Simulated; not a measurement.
# Ga₂O₃: a changed input and its effect

System: Ga₂O₃ (C2/c, 10 atoms in the cell).
Method of the first run: DFT PBE, scalar-relativistic, plane waves, PAW, no spin polarisation.

The structure derives from an entry of the Crystallography Open Database. Text and figures count atoms from 1; the logs count them from 0 in places.

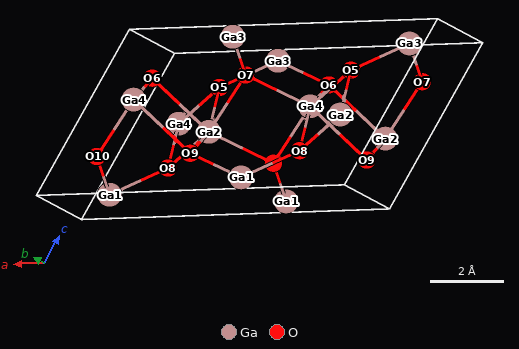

Fig. 1: The structure (ball-and-stick view of the cell 2 times as large as that of the calculation, set on its symmetry axes, seen at an oblique angle; atoms are numbered from 1 in the order of the input). An atom can appear more than once, as a periodic image. Near neighbours in the periodic cell (some may lie outside the picture): Ga has 6 O at 1.91 to 2.16 Å; O has 4 Ga at 1.91 to 2.16 Å.

The input, the first run:
```yaml
crystal:
  lattice:
    - [2.5287245564, 1.5961908597, 4.5848340068]
    - [-2.5287245564, 1.5961908597, 4.5848340068]
    - [0.0, -2.7836885503, 4.4534376245]
  atoms:
    - { symbol: Ga, position: [0.3558687539, 0.3558687539, 0.3558687539] }
    - { symbol: Ga, position: [0.1441312461, 0.1441312461, 0.1441312461] }
    - { symbol: Ga, position: [0.6441312461, 0.6441312461, 0.6441312461] }
    - { symbol: Ga, position: [0.8558687539, 0.8558687539, 0.8558687539] }
    - { symbol: O, position: [0.5531733332, 0.9468266668, 0.25] }
    - { symbol: O, position: [0.25, 0.5531733332, 0.9468266668] }
    - { symbol: O, position: [0.9468266668, 0.25, 0.5531733332] }
    - { symbol: O, position: [0.4468266668, 0.0531733332, 0.75] }
    - { symbol: O, position: [0.75, 0.4468266668, 0.0531733332] }
    - { symbol: O, position: [0.0531733332, 0.75, 0.4468266668] }
basis:
  ecutwfc: 420
kpoints:
  mp_grid: { grid: [6, 6, 6] }
hamiltonian:
  xc: pbe
scf:
  occupations: { method: gaussian, width: 0.05 }
output:
  forces: true
  stress: true
  eigenvalues: true
```

Launched with:
```bash
dft run input.yaml --threads 2 --pin off --max-ram 5120MiB --backend cpu --events-out ev --progress --plain --runs-dir out
```

Hardware: 2 threads of Intel Xeon @ 2.50GHz (Skylake/Cascade Lake), 189 GiB of memory available, shared host.

Output, shortened to warnings, some set-up lines, iterations and results (the first run):
```
Basis set: ecut = 420 eV, 1985 PW (Γ), exchange–correlation on 80×80×72 points (8 copies of the dense FFT grid, shifted against one another)
Symmetry: 4 space group operations
k-points: 68 of 216
Initial density: superposition of atomic densities (neutral atoms: chi_scale 0, normalization atom), corrected by the library's trained network
[...]
SCF iter   1: F=—  HF=-18539.714170 eV  |F-HF|=—  |Δ(HF+E_count)|=         —  Δρ=1.07e-3  dr2=2.89e-4  ethr=1.77e-3  ⟨swp⟩=6.1  Hψ=13348  notcnv=0  defer=28
SCF iter   2: F=—  HF=-18539.714548 eV  |F-HF|=—  |Δ(HF+E_count)|=   3.77e-4  Δρ=6.00e-4  dr2=8.73e-5  ethr=3.29e-7  ⟨swp⟩=2.7  Hψ=7785  notcnv=0  defer=154
SCF iter   3: F=—  HF=-18539.715006 eV  |F-HF|=—  |Δ(HF+E_count)|=   4.59e-4  Δρ=1.81e-4  dr2=2.01e-5  ethr=9.92e-8  ⟨swp⟩=2.0  Hψ=6338  notcnv=0  defer=52
SCF iter   4: F=—  HF=-18539.715001 eV  |F-HF|=—  |Δ(HF+E_count)|=   5.78e-6  Δρ=4.58e-5  dr2=1.29e-6  ethr=2.29e-8  ⟨swp⟩=2.0  Hψ=6004  notcnv=0  defer=52
SCF iter   5: F=—  HF=-18539.715003 eV  |F-HF|=—  |Δ(HF+E_count)|=   2.32e-6  Δρ=1.55e-5  dr2=1.68e-7  ethr=1.46e-9  ⟨swp⟩=2.0  Hψ=6330  notcnv=0  defer=52
SCF iter   6: F=-18539.715003 eV  HF=-18539.715003 eV  |F-HF|=2.72e-9  |Δ(HF+E_count)|=   2.37e-7  Δρ=8.45e-6  dr2=5.81e-8  ethr=1.14e-10  ⟨swp⟩=8.4  Hψ=14537  notcnv=0
SCF 1 converged in 6 iterations: F = -18539.715003 eV  dr2 = 5.81e-8
SCF converged after 6 iterations
Free energy (F): -18539.715003 eV
Harris-Foulkes:  -18539.715003 eV  (|F-HF|=2.72e-9)
Internal energy: -18539.715003 eV  (E = F + TS)
E sigma→0 (E₀):  -18539.715003 eV
Fermi energy:    9.840696 eV
--- Per-component energies (eV) ---
  E_band       = -37.895398
  E_kinetic    = 1517.546919
  E_local      = -8666.028513  (includes V_loc(G=0)·N_el)
  E_nonlocal   = 2022.617194
  E_hartree    = 3903.646367
  E_xc         = -711.380701
  E_vxc        = -789.092991  (∫ρ·V_xc dr)
  E_paw        = -8945.791174  (= ΣΔE_a)
  E_vpaw       = -1930.229519  (= ΣTr[D̂ρ^β])
  E_aug_tail   = 0.014168  (compensation charges beyond the density's cutoff)
  E_ewald      = -7660.339264
  E_smearing   = -0.000000  (= −TS)
  E_closure    = 0.000000  (closes the sum)
  Σ components = -18539.715003   (vs F -18539.715003, Δ=0.00e0)
--- Forces (eV/Å), atoms counted from 1 ---
  atom   1  Ga    -0.12974374     0.36542227     0.00664339
  atom   2  Ga    -0.12974374    -0.36542227    -0.00664339
  atom   3  Ga     0.12974374    -0.36542227    -0.00664339
  atom   4  Ga     0.12974374     0.36542227     0.00664339
  atom   5  O     -0.12301133     0.00000000     0.00000000
  atom   6  O      0.13746803     0.15099364     0.13833954
  atom   7  O      0.13746803    -0.15099364    -0.13833954
  atom   8  O      0.12301133     0.00000000     0.00000000
  atom   9  O     -0.13746803    -0.15099364    -0.13833954
  atom  10  O     -0.13746803     0.15099364     0.13833954
  max |Σ_I F_I| component: 5.55e-17 eV/Å
--- Stress (GPa, compression-positive) ---
        0.251541       0.000000       0.000000
        0.000000       1.128101      -5.235776
        0.000000      -5.235776       0.818142
  P = ⅓ Tr σ = 0.7326 GPa (7.326 kbar)
```

The input of the second run differs as follows (lines with − go, lines with + come):
```diff
-  ecutwfc: 420
+  ecutwfc: "300 eV"
+  dispersion: d3bj
```

What does this change do to the results?

The total energies belong to different models, so their difference says nothing on which is more stable or more accurate. The gap on the mesh goes from 2.37 to 2.32 eV. The pressure goes from 0.73 to −3.76 GPa. The largest force goes from 0.388 to 0.427 eV/Å. The SCF takes 8 iterations against 6. The plane waves at Γ go from 1985 to 1185. On the same kind of shared host the second run took about 0.65 times as long.

Output, shortened to warnings, some set-up lines, iterations and results (the second run):
```
Warning: basis.ecutwfc = 300 eV is below the records' recommended 420 eV, and the density's cutoff is lower with it unless basis.ecutrho_ratio is high enough to keep the records' density cutoff: compare with a run at a higher cutoff
Basis set: ecut = 300 eV, 1185 PW (Γ), exchange–correlation on 64×64×60 points (8 copies of the dense FFT grid, shifted against one another)
Symmetry: 4 space group operations
k-points: 68 of 216
Initial density: superposition of atomic densities (neutral atoms: chi_scale 0, normalization atom), corrected by the library's trained network
[...]
SCF iter   1: F=—  HF=-18538.752990 eV  |F-HF|=—  |Δ(HF+E_count)|=         —  Δρ=1.99e-2  dr2=9.96e-2  ethr=1.77e-3  ⟨swp⟩=6.3  Hψ=13188  notcnv=0  defer=45
SCF iter   2: F=—  HF=-18538.730511 eV  |F-HF|=—  |Δ(HF+E_count)|=   2.25e-2  Δρ=8.28e-3  dr2=1.37e-2  ethr=1.13e-4  ⟨swp⟩=2.0  Hψ=7580  notcnv=0  defer=326
SCF iter   3: F=—  HF=-18538.739065 eV  |F-HF|=—  |Δ(HF+E_count)|=   8.55e-3  Δρ=3.45e-3  dr2=2.75e-3  ethr=1.56e-5  ⟨swp⟩=1.0  Hψ=3346  notcnv=0  defer=190
SCF iter   4: F=—  HF=-18538.740601 eV  |F-HF|=—  |Δ(HF+E_count)|=   1.54e-3  Δρ=2.41e-4  dr2=5.84e-5  ethr=3.12e-6  ⟨swp⟩=2.0  Hψ=4200  notcnv=0  defer=190
SCF iter   5: F=—  HF=-18538.740588 eV  |F-HF|=—  |Δ(HF+E_count)|=   1.28e-5  Δρ=1.11e-4  dr2=8.49e-6  ethr=6.63e-8  ⟨swp⟩=2.0  Hψ=6184  notcnv=0  defer=190
SCF iter   6: F=—  HF=-18538.740592 eV  |F-HF|=—  |Δ(HF+E_count)|=   3.95e-6  Δρ=2.39e-5  dr2=6.26e-7  ethr=9.65e-9  ⟨swp⟩=2.0  Hψ=5860  notcnv=0  defer=190
SCF iter   7: F=—  HF=-18538.740592 eV  |F-HF|=—  |Δ(HF+E_count)|=   3.36e-7  Δρ=1.38e-5  dr2=1.69e-7  ethr=1.14e-10  ⟨swp⟩=8.8  Hψ=14561  notcnv=0
SCF iter   8: F=-18538.740592 eV  HF=-18538.740592 eV  |F-HF|=1.98e-9  |Δ(HF+E_count)|=   3.58e-9  Δρ=4.61e-6  dr2=2.31e-8  ethr=1.14e-10  ⟨swp⟩=4.5  Hψ=11617  notcnv=0
SCF 1 converged in 8 iterations: F = -18538.740592 eV  dr2 = 2.31e-8
SCF converged after 8 iterations
Free energy (F): -18538.740592 eV
Harris-Foulkes:  -18538.740592 eV  (|F-HF|=1.98e-9)
Internal energy: -18538.740592 eV  (E = F + TS)
E sigma→0 (E₀):  -18538.740592 eV
Fermi energy:    9.801059 eV
--- Per-component energies (eV) ---
  E_band       = -45.541778
  E_kinetic    = 1535.105395
  E_local      = -8668.635930  (includes V_loc(G=0)·N_el)
  E_nonlocal   = 2017.960679
  E_hartree    = 3906.713994
  E_xc         = -716.191458
  E_vxc        = -795.274959  (∫ρ·V_xc dr)
  E_paw        = -8951.328319  (= ΣΔE_a)
  E_vpaw       = -1948.172766  (= ΣTr[D̂ρ^β])
  E_aug_tail   = 0.051152  (compensation charges beyond the density's cutoff)
  E_ewald      = -7660.339264
  E_disp       = -2.076841  (pairwise vdW)
  E_smearing   = -0.000000  (= −TS)
  E_closure    = 0.000000  (closes the sum)
  Σ components = -18538.740592   (vs F -18538.740592, Δ=0.00e0)
--- Forces (eV/Å), atoms counted from 1 ---
  atom   1  Ga    -0.12660095     0.39663122    -0.09500582
  atom   2  Ga    -0.12660095    -0.39663122     0.09500582
  atom   3  Ga     0.12660095    -0.39663122     0.09500582
  atom   4  Ga     0.12660095     0.39663122    -0.09500582
  atom   5  O     -0.33993591     0.00000000     0.00000000
  atom   6  O      0.23000465     0.01398387     0.13596820
  atom   7  O      0.23000465    -0.01398387    -0.13596820
  atom   8  O      0.33993591     0.00000000     0.00000000
  atom   9  O     -0.23000465    -0.01398387    -0.13596820
  atom  10  O     -0.23000465     0.01398387     0.13596820
  max |Σ_I F_I| component: 5.55e-17 eV/Å
--- Stress (GPa, compression-positive) ---
       -4.041364       0.000000       0.000000
        0.000000      -3.106013      -5.265638
        0.000000      -5.265638      -4.126533
  P = ⅓ Tr σ = -3.7580 GPa (-37.580 kbar)
```

The two runs side by side:

| quantity | the first run | the second run |
| --- | --- | --- |
| outcome | converged | converged |
| free energy per atom (eV) | −1853.9715 | −1853.8741 |
| gap on the mesh (eV) | 2.37 | 2.32 |
| pressure (GPa) | 0.73 | −3.76 |
| largest force (eV/Å) | 0.388 | 0.427 |
| SCF iterations | 6 | 8 |
| irreducible k-points | 68 | 68 |
| plane waves at Γ | 1985 | 1185 |
| wall time (shared host) | 21 s | 14 s |

For the second run: These settings are looser than, or depart from, a standard set-up, so the numbers are not reference values for this system. Warnings: the cutoff is below the recommended one. The mesh needn't hold the band edges, so the true gap of this method can differ.
